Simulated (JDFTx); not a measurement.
**MgO: geometry relaxation (part 2 of 2)**

Continued. System: MgO (Fm-3m, 2 atoms in the cell). Method: Kohn-Sham DFT of a periodic cell, PBE with D3(BJ), PseudoDojo-SR-PBE-0.5-standard, no spin polarisation (JDFTx 1.7.0 (patched build)); cutoff 1142.88 eV, 11×11×11 k-mesh, fermi-dirac of 0.05 eV. The structure derives from a Materials Project entry.

Geometry of the input (Å; fractional positions):
```
0.0000  2.0970  2.0970
2.0970  0.0000  2.0970
2.0970  2.0970  0.0000
Mg 0.0000  0.0000  0.0000
O  0.5000  0.5000  0.5000
```

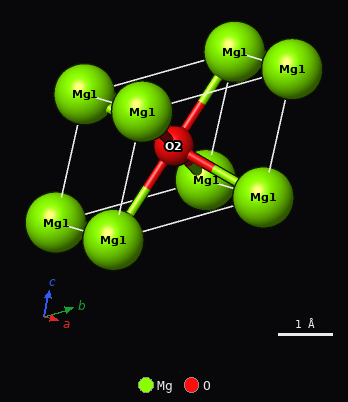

*The geometry at step 2 of the log (ball-and-stick view of the cell of the calculation, seen slightly off an axis; atoms are numbered from 1 in the order of the input).*

**Output, continued**
```
# Ionic positions in lattice coordinates:
ion Mg  -0.000000000000000   0.000000000000000  -0.000000000000000 1
ion O   0.500000000000000   0.500000000000000   0.500000000000000 1

# Forces in Cartesian coordinates:
force Mg  -0.000000000000000  -0.000000000000000   0.000000000000000 1
force O   0.000000000000000   0.000000000000000  -0.000000000000000 1

# Energy components:
   Eewald =      -47.5529118987880253
       EH =       20.6729847332600301
     Eloc =      -61.5467777990483569
      Enl =      -20.7155036831075279
     EvdW =       -0.0217865039124418
      Exc =      -12.2536196935296697
 Exc_core =        0.5168401957741278
       KE =       45.3450687875799474
-------------------------------------
     Etot =      -75.5557058617719122
       TS =        0.0000000000000014
-------------------------------------
        F =      -75.5557058617719122

LatticeMinimize: Iter:   1  F: -75.555705861771912  |grad|_K:  1.555e-03  alpha:  3.000e+00  linmin: -1.000e+00

#--- Lowdin population analysis ---
# oxidation-state Mg +1.530
# oxidation-state O -1.373

Computing DFT-D3 correction:
# coordination-number Mg 16.628
# coordination-number O 5.826
# diagonal-C6 Mg 175.56
# diagonal-C6 O 10.37
EvdW_6 =   -0.013174
EvdW_8 =   -0.008477

-------- Electronic minimization -----------
Will mix electronic density at each iteration.
	FillingsUpdate:  mu: +0.434631483  nElectrons: 16.000000
	FillingsUpdate:  mu: +0.430080759  nElectrons: 16.000000
SCF: Cycle:  0   F: -75.555702936111572   dF: +6.910e-06   |Residual|: 4.377e-03   |deigs|: 4.767e-04
	FillingsUpdate:  mu: +0.429611537  nElectrons: 16.000000
SCF: Cycle:  1   F: -75.555720066574253   dF: -1.713e-05   |Residual|: 5.206e-04   |deigs|: 7.492e-04
	FillingsUpdate:  mu: +0.429654819  nElectrons: 16.000000
SCF: Cycle:  2   F: -75.555720323371062   dF: -2.568e-07   |Residual|: 1.035e-04   |deigs|: 8.503e-05
	FillingsUpdate:  mu: +0.429659297  nElectrons: 16.000000
SCF: Cycle:  3   F: -75.555720335080451   dF: -1.171e-08   |Residual|: 5.232e-05   |deigs|: 3.305e-05
	FillingsUpdate:  mu: +0.429659668  nElectrons: 16.000000
SCF: Cycle:  4   F: -75.555720336118654   dF: -1.038e-09   |Residual|: 3.233e-05   |deigs|: 2.128e-05
	FillingsUpdate:  mu: +0.429659949  nElectrons: 16.000000
SCF: Cycle:  5   F: -75.555720336236078   dF: -1.174e-10   |Residual|: 6.643e-06   |deigs|: 2.079e-05
	FillingsUpdate:  mu: +0.429659868  nElectrons: 16.000000
SCF: Cycle:  6   F: -75.555720336259412   dF: -2.333e-11   |Residual|: 1.833e-06   |deigs|: 1.772e-05
SCF: Converged (|Delta E|<1.000000e-09 for 2 iters).

Setting wave functions to eigenvectors of Hamiltonian

Computing DFT-D3 correction:
# coordination-number Mg 16.628
# coordination-number O 5.826
# diagonal-C6 Mg 175.56
# diagonal-C6 O 10.37
EvdW_6 =   -0.013174
EvdW_8 =   -0.008477
# Lattice vectors:
R =
[            0      3.97367      3.97367  ]
[      3.97367            0      3.97367  ]
[      3.97367      3.97367            0  ]
unit cell volume = 125.489

# Strain tensor in Cartesian coordinates:
[   0.00275244            0            0  ]
[            0   0.00275244            0  ]
[            0            0   0.00275244  ]

# Stress tensor in Cartesian coordinates [Eh/a0^3]:
[ -2.27898e-06            0            0  ]
[            0 -2.27898e-06            0  ]
[            0            0 -2.27898e-06  ]

# Ionic positions in lattice coordinates:
ion Mg  -0.000000000000000   0.000000000000000   0.000000000000000 1
ion O   0.500000000000000   0.500000000000000   0.500000000000000 1

# Forces in Cartesian coordinates:
force Mg   0.000000000000000  -0.000000000000000  -0.000000000000000 1
force O   0.000000000000000   0.000000000000000  -0.000000000000000 1

# Energy components:
   Eewald =      -47.4567609920470943
       EH =       20.7218816514333959
     Eloc =      -61.6859675340929599
      Enl =      -20.7117612485134046
     EvdW =       -0.0216506018993158
      Exc =      -12.2503841713410679
 Exc_core =        0.5168402596810412
       KE =       45.3320823005199642
-------------------------------------
     Etot =      -75.5557203362594123
       TS =        0.0000000000000014
-------------------------------------
        F =      -75.5557203362594123

LatticeMinimize: Iter:   2  F: -75.555720336259412  |grad|_K:  9.921e-05  alpha:  1.000e+00  linmin: -1.000e+00

#--- Lowdin population analysis ---
# oxidation-state Mg +1.529
# oxidation-state O -1.372

Computing DFT-D3 correction:
# coordination-number Mg 16.624
# coordination-number O 5.825
# diagonal-C6 Mg 175.56
# diagonal-C6 O 10.37
EvdW_6 =   -0.013169
EvdW_8 =   -0.008474

-------- Electronic minimization -----------
Will mix electronic density at each iteration.
	FillingsUpdate:  mu: +0.429659868  nElectrons: 16.000000
	FillingsUpdate:  mu: +0.429373635  nElectrons: 16.000000
SCF: Cycle:  0   F: -75.555720331849784   dF: +2.251e-08   |Residual|: 2.606e-04   |deigs|: 1.703e-05
	FillingsUpdate:  mu: +0.429345072  nElectrons: 16.000000
SCF: Cycle:  1   F: -75.555720395448702   dF: -6.360e-08   |Residual|: 2.206e-05   |deigs|: 5.507e-05
	FillingsUpdate:  mu: +0.429346737  nElectrons: 16.000000
SCF: Cycle:  2   F: -75.555720395948043   dF: -4.993e-10   |Residual|: 7.167e-06   |deigs|: 2.698e-05
	FillingsUpdate:  mu: +0.429347149  nElectrons: 16.000000
SCF: Cycle:  3   F: -75.555720396019780   dF: -7.174e-11   |Residual|: 2.551e-06   |deigs|: 1.348e-05
SCF: Converged (|Delta E|<1.000000e-09 for 2 iters).

Setting wave functions to eigenvectors of Hamiltonian

Computing DFT-D3 correction:
# coordination-number Mg 16.624
# coordination-number O 5.825
# diagonal-C6 Mg 175.56
# diagonal-C6 O 10.37
EvdW_6 =   -0.013169
EvdW_8 =   -0.008474
# Lattice vectors:
R =
[            0      3.97417      3.97417  ]
[      3.97417            0      3.97417  ]
[      3.97417      3.97417            0  ]
unit cell volume = 125.537

# Strain tensor in Cartesian coordinates:
[   0.00288056            0            0  ]
[            0   0.00288056            0  ]
[            0            0   0.00288056  ]

# Stress tensor in Cartesian coordinates [Eh/a0^3]:
[ -1.75187e-07            0            0  ]
[            0 -1.75187e-07            0  ]
[            0            0 -1.75187e-07  ]

# Ionic positions in lattice coordinates:
ion Mg  -0.000000000000000   0.000000000000000   0.000000000000000 1
ion O   0.500000000000000   0.500000000000000   0.500000000000000 1

# Forces in Cartesian coordinates:
force Mg  -0.000000000000000   0.000000000000000  -0.000000000000000 1
force O   0.000000000000000  -0.000000000000000   0.000000000000000 1

# Energy components:
   Eewald =      -47.4506983757428813
       EH =       20.7249671366834285
     Eloc =      -61.6947466333899612
      Enl =      -20.7115236594428787
     EvdW =       -0.0216420540677687
      Exc =      -12.2501806942266658
 Exc_core =        0.5168402618312415
       KE =       45.3312636223357046
-------------------------------------
     Etot =      -75.5557203960197796
       TS =        0.0000000000000014
-------------------------------------
        F =      -75.5557203960197796

LatticeMinimize: Iter:   3  F: -75.555720396019780  |grad|_K:  7.629e-06  alpha:  1.000e+00  linmin: -1.000e+00

#--- Lowdin population analysis ---
# oxidation-state Mg +1.529
# oxidation-state O -1.372

Computing DFT-D3 correction:
# coordination-number Mg 16.624
# coordination-number O 5.825
# diagonal-C6 Mg 175.56
# diagonal-C6 O 10.37
EvdW_6 =   -0.013168
EvdW_8 =   -0.008473

-------- Electronic minimization -----------
Will mix electronic density at each iteration.
	FillingsUpdate:  mu: +0.429347149  nElectrons: 16.000000
	FillingsUpdate:  mu: +0.429325925  nElectrons: 16.000000
SCF: Cycle:  0   F: -75.555720396171481   dF: +3.475e-11   |Residual|: 1.290e-05   |deigs|: 1.084e-05
	FillingsUpdate:  mu: +0.429324254  nElectrons: 16.000000
SCF: Cycle:  1   F: -75.555720396421606   dF: -2.501e-10   |Residual|: 5.454e-06   |deigs|: 7.046e-05
	FillingsUpdate:  mu: +0.429323538  nElectrons: 16.000000
SCF: Cycle:  2   F: -75.555720396434452   dF: -1.285e-11   |Residual|: 3.259e-06   |deigs|: 2.542e-05
SCF: Converged (|Delta E|<1.000000e-09 for 2 iters).

Setting wave functions to eigenvectors of Hamiltonian

Computing DFT-D3 correction:
# coordination-number Mg 16.624
# coordination-number O 5.825
# diagonal-C6 Mg 175.56
# diagonal-C6 O 10.37
EvdW_6 =   -0.013168
EvdW_8 =   -0.008473
# Lattice vectors:
R =
[            0      3.97421      3.97421  ]
[      3.97421            0      3.97421  ]
[      3.97421      3.97421            0  ]
unit cell volume = 125.54

# Strain tensor in Cartesian coordinates:
[   0.00289008            0            0  ]
[            0   0.00289008            0  ]
[            0            0   0.00289008  ]

# Stress tensor in Cartesian coordinates [Eh/a0^3]:
[  1.79548e-08            0            0  ]
[            0  1.79548e-08            0  ]
[            0            0  1.79548e-08  ]

# Ionic positions in lattice coordinates:
ion Mg  -0.000000000000000   0.000000000000000   0.000000000000000 1
ion O   0.500000000000000   0.500000000000000   0.500000000000000 1

# Forces in Cartesian coordinates:
force Mg  -0.000000000000000  -0.000000000000000   0.000000000000000 1
force O  -0.000000000000000  -0.000000000000000   0.000000000000000 1

# Energy components:
   Eewald =      -47.4502477271016971
       EH =       20.7252036192695854
     Eloc =      -61.6954131737816311
      Enl =      -20.7115114895777879
     EvdW =       -0.0216414187951824
      Exc =      -12.2501681995579190
 Exc_core =        0.5168402619846508
       KE =       45.3312177311255269
-------------------------------------
     Etot =      -75.5557203964344524
       TS =        0.0000000000000014
-------------------------------------
        F =      -75.5557203964344524

LatticeMinimize: Iter:   4  F: -75.555720396434452  |grad|_K:  7.820e-07  alpha:  1.000e+00  linmin:  1.000e+00
LatticeMinimize: Converged (|Delta F|<1.000000e-06 for 2 iters).

#--- Lowdin population analysis ---
# oxidation-state Mg +1.529
# oxidation-state O -1.372

Dumping 'run.eigStats' ...
	eMin: -2.360599 at state 0 ( [ +0.000000 +0.000000 +0.000000 ] spin 0 )
	HOMO: +0.297891 at state 0 ( [ +0.000000 +0.000000 +0.000000 ] spin 0 )
	mu  : +0.429324
	LUMO: +0.474626 at state 0 ( [ +0.000000 +0.000000 +0.000000 ] spin 0 )
	eMax: +1.286905 at state 32 ( [ +0.000000 +0.363636 -0.454545 ] spin 0 )
	HOMO-LUMO gap: +0.176735
	Optical gap  : +0.176735 at state 0 ( [ +0.000000 +0.000000 +0.000000 ] spin 0 )
Done!
```

**Trajectory as extended XYZ (Å, eV, eV/Å), 5 frames, from step=0 to step=4**
```
2
Lattice="0.0000 2.0970 2.0970 2.0970 0.0000 2.0970 2.0970 2.0970 0.0000" Properties=species:S:1:pos:R:3:forces:R:3 step=0 energy=-2055.97518
Mg    0.0000    0.0000    0.0000    0.0000   0.0000   0.0000
O     2.0970    2.0970    2.0970    0.0000   0.0000   0.0000
2
Lattice="0.0000 2.0985 2.0985 2.0985 0.0000 2.0985 2.0985 2.0985 0.0000" Properties=species:S:1:pos:R:3:forces:R:3 step=1 energy=-2055.97550
Mg    0.0000    0.0000    0.0000    0.0000   0.0000   0.0000
O     2.0985    2.0985    2.0985    0.0000   0.0000   0.0000
2
Lattice="0.0000 2.1028 2.1028 2.1028 0.0000 2.1028 2.1028 2.1028 0.0000" Properties=species:S:1:pos:R:3:forces:R:3 step=2 energy=-2055.97589
Mg    0.0000    0.0000    0.0000    0.0000   0.0000   0.0000
O     2.1028    2.1028    2.1028    0.0000   0.0000   0.0000
2
Lattice="0.0000 2.1030 2.1030 2.1030 0.0000 2.1030 2.1030 2.1030 0.0000" Properties=species:S:1:pos:R:3:forces:R:3 step=3 energy=-2055.97589
Mg    0.0000    0.0000    0.0000    0.0000   0.0000   0.0000
O     2.1030    2.1030    2.1030    0.0000   0.0000   0.0000
2
Lattice="0.0000 2.1031 2.1031 2.1031 0.0000 2.1031 2.1031 2.1031 0.0000" Properties=species:S:1:pos:R:3:forces:R:3 step=4 energy=-2055.97589
Mg    0.0000    0.0000    0.0000    0.0000   0.0000   0.0000
O     2.1031    2.1031    2.1031    0.0000   0.0000   0.0000
```

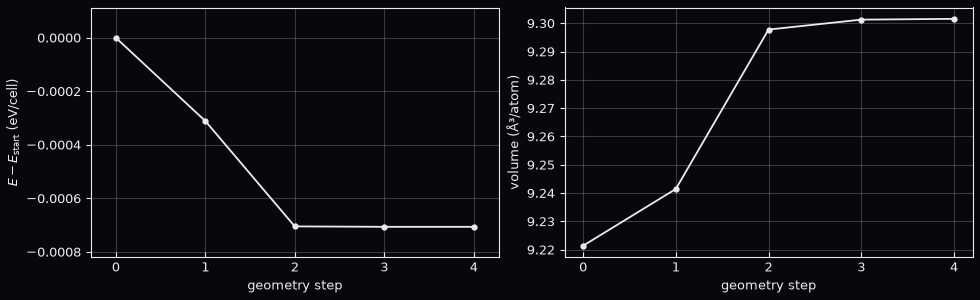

*Progress of the relaxation, step by step (steps are counted from 0).*

The energy falls by 0.7 meV per cell of the calculation in 4 geometry steps. All forces vanish by symmetry, so only the cell relaxes. No atom moves by more than 0.005 Å relative to the cell. 

Command: `jdftx -c 1 -i MgO.in -o MgO.out`.
